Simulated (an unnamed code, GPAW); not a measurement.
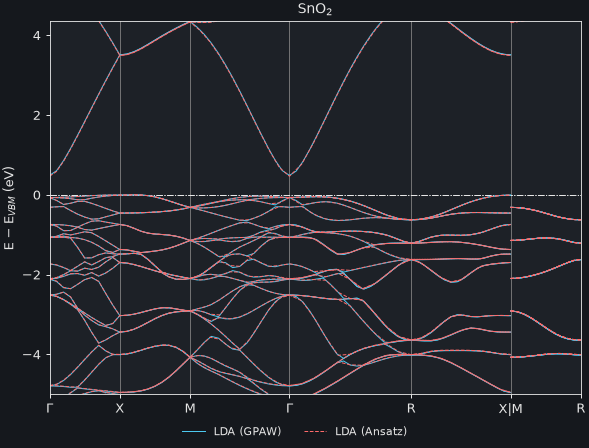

Band structures of SnO₂, space group Pa-3 (No. 205), 12 atoms in the cell (cubic a = 5.175 Å), by two programs with one functional on the same cell. Each is counted from its own valence-band top.

Q: How do the runs compare?

A: The gap hardly changes: LDA (GPAW) gives a gap of 0.49 eV along the path and LDA (unnamed code) gives a gap of 0.47 eV along the path.

Settings. LDA (GPAW): the program's PAW data sets (release 1.2.1) made for this functional, no spin polarisation, no spin-orbit coupling, 4×4×4 k mesh, 800 eV cutoff, Fermi-Dirac smearing of 0.05 eV (GPAW). LDA (unnamed code): unnamed-code PAW, no spin polarisation, no spin-orbit coupling, 4×4×4 k mesh, 420 eV cutoff, Fermi-Dirac smearing of 0.05 eV (unnamed code).

Bands are joined in order of energy. The cell is at −12 GPa in LDA (unnamed code) and −14 GPa in LDA (GPAW). LDA, GGA and most meta-GGA functionals understate gaps. The usual form of SnO2 is rutile. LDA (unnamed code): the PAW data sets were made with another functional.

Wall times with 12 atoms in the input: LDA band structure in the unnamed code, 7.5 s on 4 threads of Arm Neoverse V2. The hosts were shared with other jobs. The unnamed code was a development build.
